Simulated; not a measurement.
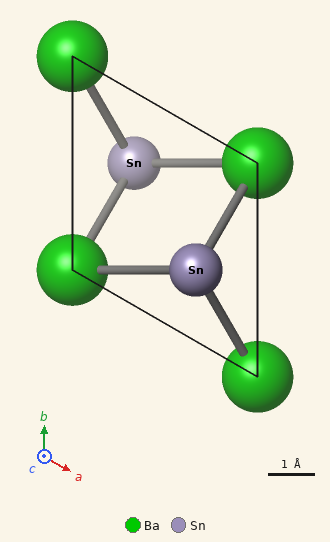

Figure 1. The input geometry (ball-and-stick view of the cell of the calculation, along the c axis). An atom can appear more than once, as a periodic image.

# Run report: BaSn2, single-point calculation

The run: single-point calculation of BaSn2 (3 atoms in the cell). Method and program: DFT PBEsol, spin-orbit coupling, plane waves, PAW.

The structure derives from an entry of the Crystallography Open Database. The run did not end well. It belongs to a series of runs on one base structure; here: states of the whole zone by energy, transport at constant relaxation time.

### Input
```yaml
crystal:
  lattice:
    - [4.6519996405, 0.0, 0.0]
    - [-2.3259998203, 4.0287498671, 0.0]
    - [0.0, 0.0, 5.5459996635]
  atoms:
    - { symbol: Ba, position: [0.0, 0.0, 0.5] }
    - { symbol: Sn, position: [0.6666666667, 0.3333333333, 0.89694] }
    - { symbol: Sn, position: [0.3333333333, 0.6666666667, 0.10306] }
basis:
  ecutwfc: 420
  ecutrho_ratio: 4
kpoints:
  mp_grid: { grid: [6, 6, 6] }
hamiltonian:
  xc: pbesol
scf:
  occupations: { method: gaussian, width: 0.05 }
output:
  forces: true
  stress: true
  eigenvalues: true
  populations: true
  states_by_energy: { minimum_broadening: 0.05 }
magnetization:
  noncollinear: true
  spin_orbit: true
```

Machine: 4 threads of Arm Neoverse V2, 24 GiB of memory available, shared host.

Launched with:
```bash
dft run input.yaml --threads 4 --pin off --max-ram 9216MiB --backend cpu --events-out ev --progress --plain --runs-dir out
```

### What the program printed
```
Engine: dft, aarch64-unknown-linux-gnu
Pseudopotentials: kind: paw_fr
Pseudopotential: Ba, paw_fr, valence charge 10, recommended cutoff 420 eV (normal), Ba.paw#standard-fr
Pseudopotential: Sn, paw_fr, valence charge 14, recommended cutoff 420 eV (normal), Sn.paw#standard-fr
Functional definition: PBEsol
  exchange = pbesol_x
  correlation = pbesol_c
non-collinear run that drives no moment, with spin-orbit: no starting moment large enough to seed its density (crystal.atoms[].spin), no starting occupations that ask for one, no magnetisation constraint and no magnetic field, so the semilocal B_xc is pinned to zero
Crystal: 3 atoms, lattice volume = 103.942 Å³
Basis set: ecut = 420 eV, 2029 PW (Γ), exchange–correlation on 64×64×80 points (8 copies of the dense FFT grid, shifted against one another)
Bands: 46, of which v1, the nominal top of the filled ones, is band 38 counted from 1 (37 counted from 0)
Symmetry: 12 space group operations + 12 with time reversal
Magnetic group: BNS 164.86 (UNI 1316), of the structure as read, at distance tolerance 4.7e-5 Å
k-points: 34 of 216
Projection manifold: j_resolved (fully-relativistic pseudo-atomic orbitals)
Non-local potential: Ba, projectors of the file, l = 0: 3, l = 1: 4, l = 2: 4, l = 3: 4
Non-local potential: Sn, projectors of the file, l = 0: 2, l = 1: 4, l = 2: 4, l = 3: 4
PAW form: soft (Blöchl's): semilocal exchange-correlation on the pseudo side does not see the compensation charge
PAW frozen core: Ba, regenerated for the run's functional, and the local potential with it (the file was generated under x = pbe(κ = 0.804, μ = 0.2195149727645171), c = pbe(β = 0.06672455060314922))
PAW frozen core: Sn, regenerated for the run's functional, and the local potential with it (the file was generated under x = pbe(κ = 0.804, μ = 0.2195149727645171), c = pbe(β = 0.06672455060314922))
PAW one-centre angular grid: Ba, 194 points (default); XC on 64 Gauss nodes
PAW one-centre angular grid: Sn, 590 points (default); XC on 64 Gauss nodes
Initial density: superposition of atomic densities (chi_scale 0.1, normalization cell, long waves kept (reshape's long-wave potential 0.00 eV rms))
Initial wavefunctions: pseudopotential atomic-orbital guess
Functional: x = pbesol(κ = 0.804, μ = 0.12345679012345678), c = pbesol(β = 0.046)
SCF iter   1: F=—  HF=-17774.351667 eV  |F-HF|=—  |Δ(HF+E_count)|=         —  Δρ=3.43e-2  dr2=4.36e0  dr2_m=0.00e0 (ungated)  ethr=3.10e-3  |M|=0.00e0 ∫|m|=0.00e0 μB  |m|>n=0.0e0 m-floor=0.0e0 τ_xc=0.0e0  β_m=0.30  ⟨swp⟩=10.7  Hψ=4789  notcnv=0
preconditioner: auto → Resta (q_TF=auto, 2.307 Å⁻¹)  ε∞=2.9  [insulator: Δε(μ)=0.071 eV  Ē_g=15.755 eV  σ=0.050 eV  W_gap=0.66  n_scr=22 (ndim 8)  ℏωp=21.9 eV  f_vac=0.000  D(μ)=0.81/eV (n_scr^D=2)  ε∞_Penn≈2.9]
spin=Noncollinear: Resta preconditioning applied to the charge; magnetization (m_x, m_y, m_z) channels mix plain (no charge-response kernel on spin).
SCF iter   2: F=—  HF=-17773.337511 eV  |F-HF|=—  |Δ(HF+E_count)|=    1.01e0  Δρ=2.02e-2  dr2=1.31e0  dr2_m=0.00e0 (ungated)  ethr=3.10e-3  |M|=0.00e0 ∫|m|=0.00e0 μB  |m|>n=0.0e0 m-floor=0.0e0 τ_xc=0.0e0  β_m=0.47  ⟨swp⟩=4.3  Hψ=1747  notcnv=0  defer=90
SCF iter   3: F=—  HF=-17772.945147 eV  |F-HF|=—  |Δ(HF+E_count)|=   3.92e-1  Δρ=6.05e-3  dr2=3.67e-2  dr2_m=0.00e0 (ungated)  ethr=3.10e-3  |M|=0.00e0 ∫|m|=0.00e0 μB  |m|>n=0.0e0 m-floor=0.0e0 τ_xc=0.0e0  β_m=0.73  ⟨swp⟩=5.2  Hψ=1777  notcnv=0  defer=90
SCF iter   4: F=—  HF=-17772.940899 eV  |F-HF|=—  |Δ(HF+E_count)|=   4.25e-3  Δρ=9.62e-4  dr2=2.64e-3  dr2_m=0.00e0 (ungated)  ethr=9.65e-5  |M|=0.00e0 ∫|m|=0.00e0 μB  |m|>n=0.0e0 m-floor=0.0e0 τ_xc=0.0e0  β_m=0.82  ⟨swp⟩=4.3  Hψ=1763  notcnv=0  defer=90
SCF iter   5: F=—  HF=-17772.940536 eV  |F-HF|=—  |Δ(HF+E_count)|=   3.63e-4  Δρ=2.46e-4  dr2=7.86e-5  dr2_m=0.00e0 (ungated)  ethr=6.95e-6  |M|=0.00e0 ∫|m|=0.00e0 μB  |m|>n=0.0e0 m-floor=0.0e0 τ_xc=0.0e0  β_m=0.90  ⟨swp⟩=2.0  Hψ=902  notcnv=0  defer=90
SCF iter   6: F=—  HF=-17772.940573 eV  |F-HF|=—  |Δ(HF+E_count)|=   3.66e-5  Δρ=5.63e-5  dr2=2.91e-6  dr2_m=0.00e0 (ungated)  ethr=2.07e-7  |M|=0.00e0 ∫|m|=0.00e0 μB  |m|>n=0.0e0 m-floor=0.0e0 τ_xc=0.0e0  β_m=0.88  ⟨swp⟩=2.0  Hψ=1364  notcnv=0  defer=90
SCF iter   7: F=—  HF=-17772.940573 eV  |F-HF|=—  |Δ(HF+E_count)|=   6.30e-8  Δρ=1.51e-5  dr2=2.70e-7  dr2_m=0.00e0 (ungated)  ethr=7.67e-9  |M|=0.00e0 ∫|m|=0.00e0 μB  |m|>n=0.0e0 m-floor=0.0e0 τ_xc=0.0e0  β_m=0.86  ⟨swp⟩=2.0  Hψ=1352  notcnv=0  defer=90
SCF iter   8: F=-17772.940573 eV  HF=-17772.940573 eV  |F-HF|=2.37e-9  |Δ(HF+E_count)|=   2.39e-9  Δρ=3.76e-6  dr2=1.44e-8  dr2_m=0.00e0 (ungated)  ethr=2.63e-10  |M|=0.00e0 ∫|m|=0.00e0 μB  |m|>n=0.0e0 m-floor=0.0e0 τ_xc=0.0e0  ⟨swp⟩=14.7  Hψ=4608  notcnv=0
SCF 1 converged in 8 iterations: F = -17772.940573 eV  dr2 = 1.44e-8
  greatest PAW one-centre occupation: 0.990 electrons in one spin orbital (limit 2), on the Sn atom at site 2 (counted from 0), in its partial waves of l = 2
```

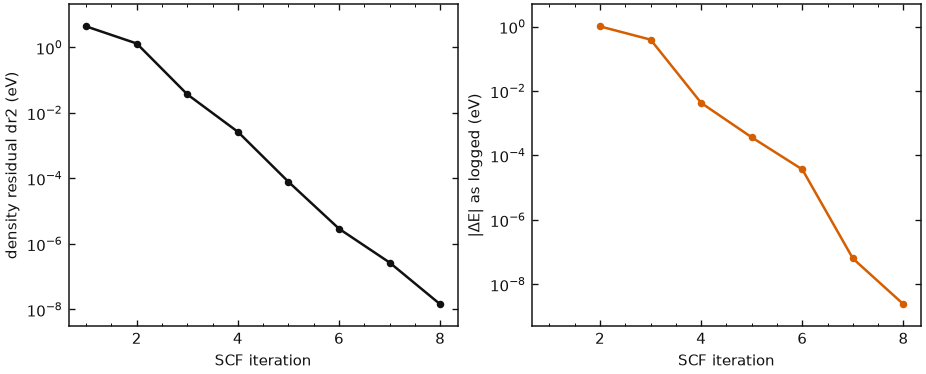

Figure 2. Convergence of the self-consistent field: density residual dr2 and size of the energy change against the SCF iteration. The run ended after 8 iterations.

```
NSCF: frozen V_eff on 8 k-points
```

### Outcome

```csv
quantity,value
outcome,stopped at the time limit
space group (tolerance 0.01 Å),P-3m1 (164)
wall time,14 min (CPU time 54 min)
peak memory,2 GiB
```

### Diagnosis

The run was cut off by its time limit, so the output is incomplete.
